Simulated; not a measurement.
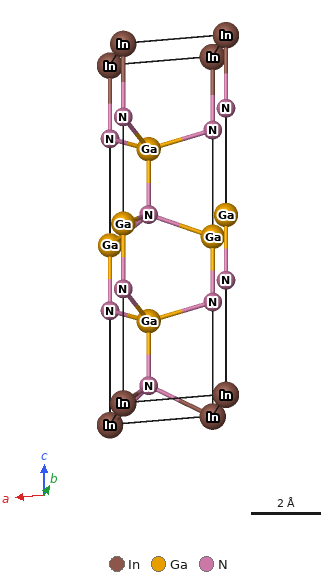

Phonons of crystalline InGa$_{3}$N$_{4}$, at the zone centre. Style: ball-and-stick. Shown: the cell of the calculation, from a free direction.

All numbers below come from an electronic-structure code, DFT r2SCAN, scalar-relativistic, plane waves, PAW. (plane-wave cutoff 500 eV; k-point mesh 12 × 12 × 4; occupations gaussian; smearing width 0.05 eV; no spin polarisation)

Frequencies are those without the non-analytic (LO–TO) term.

Question: Which optical modes does it have, at what frequencies, and is it stable there?

Answer: The calculation's cell holds 8 atoms, so there are 21 optical modes, in 14 levels. The optical modes span 7E + 7A₁. No level is unstable.

| level | symmetry | frequency (cm⁻¹) | activity |
| --- | --- | --- | --- |
| 1 | E | 79 | infrared- and Raman-active |
| 2 | E | 102 | infrared- and Raman-active |
| 3 | E | 133 | infrared- and Raman-active |
| 4 | A₁ | 203 | infrared- and Raman-active |
| 5 | A₁ | 228 | infrared- and Raman-active |
| 6 | A₁ | 314 | infrared- and Raman-active |
| 7 | E | 496 | infrared- and Raman-active |
| 8 | E | 506 | infrared- and Raman-active |
| 9 | E | 512 | infrared- and Raman-active |
| 10 | A₁ | 522 | infrared- and Raman-active |
| 11 | E | 560 | infrared- and Raman-active |
| 12 | A₁ | 652 | infrared- and Raman-active |
| 13 | A₁ | 696 | infrared- and Raman-active |
| 14 | A₁ | 725 | infrared- and Raman-active |

The displacement patterns (one member of each degenerate set), 6 of the levels:

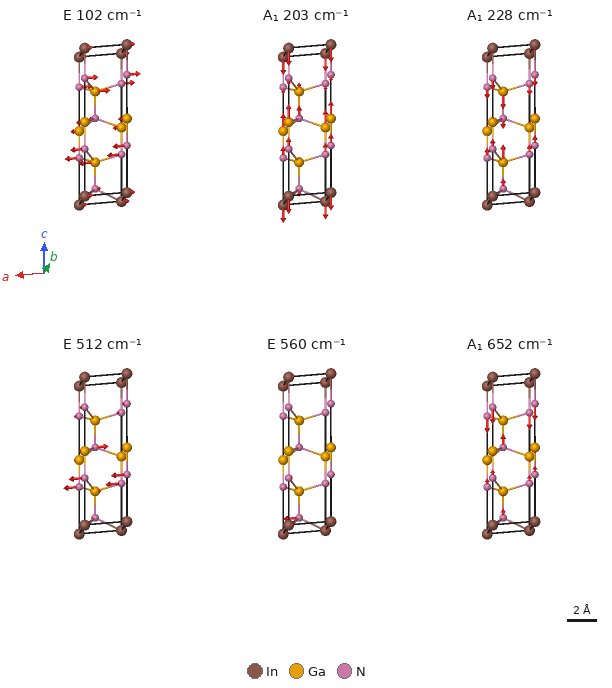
